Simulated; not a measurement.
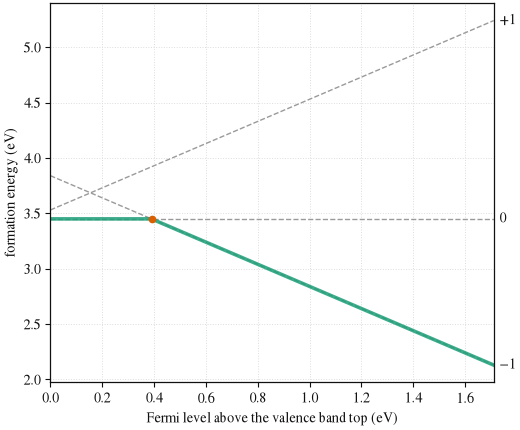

Method: charge states of a point defect in a periodic supercell, each relaxed, energies over the elements' standard states with the Fermi level at the host's valence band top, point-charge and potential alignment terms added, no band filling term, levels over that top; plane waves with PAW datasets; energies extrapolated to zero smearing. Level: PBE, allowed.

host atoms in supercell 36; wave cutoff 420 eV; k mesh 2×2×2; occupations Gaussian; smearing width 0.01 eV; k shift (0.5, 0.5, 0.5) (mesh steps); start displacement 0.05 Å; defect kind substitution; removed element N; added element C; defect place (0.6667, 0.3333, 0.8759) (fraction of the host cell vector); host gap 1.71 eV; static dielectric xx yy zz (10.49, 10.49, 11.69).

Cell as given: a = 3.218 Å, b = 3.218 Å, c = 5.243 Å, α = 90.00°, β = 90.00°, γ = 120.00°; 4 atoms.

Figure. Formation energy of each charge state against the Fermi level for substitution (removed N, added C) in GaN. The thick line follows the lowest charge state; the axis spans the host's computed gap.

The stable charge changes at 0.39 eV (0/−1) above the valence band top. Of the charges run, the lowest is 0 at the valence band top, −1 at mid-gap and −1 at the conduction band bottom, 1.71 eV higher. With the Fermi level at mid-gap the formation energy is 3.0 eV against the elements' standard states.

Keep in mind: a crossing between the sampled k points may be missed; bands overlap; charged cell in a neutralising background; coarse k mesh; narrow smearing for a metal; random start near the defect, other minima possible; small supercell; starting moments lost.

Wall-clock times with 36 atoms in the input: PBE single point, 6.8 s on 4 threads of Intel Xeon 6975P-C (Granite Rapids); PBE relaxation (3 runs), 54 s to 1.7 min each on 4 threads of virtual AMD Turin (Zen 5). Launch command: `dft run input.yaml --threads 4 --pin off --max-ram 10240MiB --backend cpu --events-out ev --progress --plain --runs-dir out`. Each time covers all that its run computed. The machines were shared with other jobs. The program was a development build.
